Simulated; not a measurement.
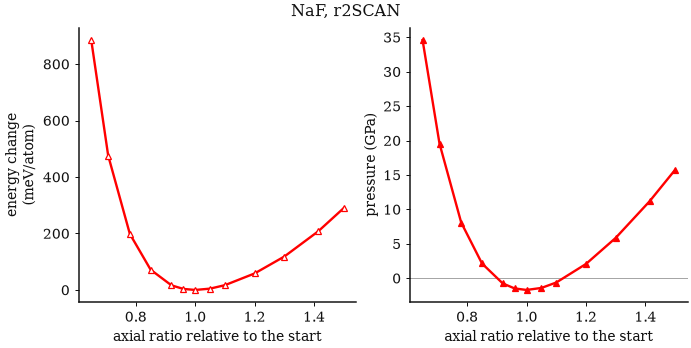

Plotted: energy change and pressure against relative axial ratio for NaF, space group Fm-3m (No. 225).

Cell as given: a = 3.286 Å, b = 3.286 Å, c = 3.286 Å, α = 60.00°, β = 60.00°, γ = 60.00°; 2 atoms.

Calculation: deformation of a crystal at fixed volume, lengths along the axis scaled against those across it, fractional coordinates fixed, by plane-wave density functional theory with PAW datasets, free energies less that of the undisturbed cell, pressure positive in compression; scalar-relativistic. Level: r2SCAN, no spin polarisation.

- wave cutoff: 500 eV
- k mesh: 10×10×10
- occupations: Gaussian
- smearing width: 0.05 eV
- k shift: (0, 0, 0) (mesh steps)
- start: as given
- path: tetragonal
- axis direction: (0, 0, 1) (Cartesian unit vector)

The numbers behind the figure:

```
axial ratio relative to the start  energy change (meV/atom)  pressure (GPa)
                            0.650                       885            34.6
                            0.707                       476            19.6
                            0.780                       198             8.1
                            0.850                        72             2.1
                            0.920                        16            -0.8
                            0.960                         4            -1.5
                            1.000                         0            -1.7
                            1.050                         5            -1.4
                            1.100                        17            -0.6
                            1.200                        58             2.1
                            1.300                       118             5.9
                            1.414                       208            11.2
                            1.500                       290            15.7
```

Limits of the calculation: reference crystal is not relaxed.

Time and hardware: 13 of the runs behind this (r2SCAN single point; inputs of 2 atoms) took 1.2 to 2.4 s of wall time each (median 2.1 s), on one thread (processor not recorded). The program was a development build.
